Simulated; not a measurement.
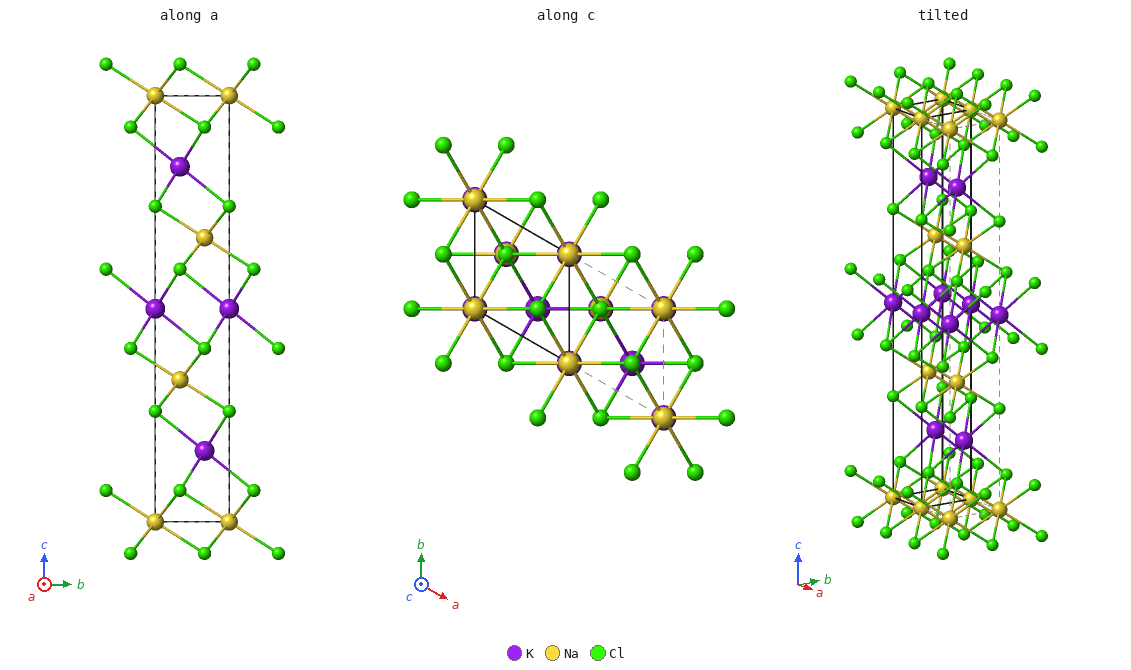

Ball-and-stick drawing of the structure, looking along the a axis, along the c axis and slightly off an axis. The drawing covers 2×1×1 cells, and the solid lines enclose one conventional unit cell. Some neighbours outside the box are added.

What can be read from this drawing?

Its composition is KNaCl₂. The structure has R-3m (No. 166) symmetry and a rhombohedral (trigonal R) lattice. Prototype: α-NaFeO₂ type. Cell content 3 K, 3 Na, 6 Cl; Z = 3. About every K there are six Cl in a distorted octahedral arrangement. The neighbours of Na are six Cl in an octahedral arrangement. Around each Cl lie three K and three Na in a distorted octahedral arrangement. The bonds build a three-dimensional framework.

The model was built from a structure listed in the Materials Project. Earlier steps of the study may have refined or changed the cell and positions. It was the input of a calculation with the program.

Time and hardware: the r2SCAN single point behind this (4 atoms in its input) needed 6.1 s on one thread (processor not recorded). Launch command: `dft run input.yaml --threads 1 --pin off --max-ram 1331MiB --backend cpu --events-out ev --progress --plain --runs-dir out`. The program was a development build.
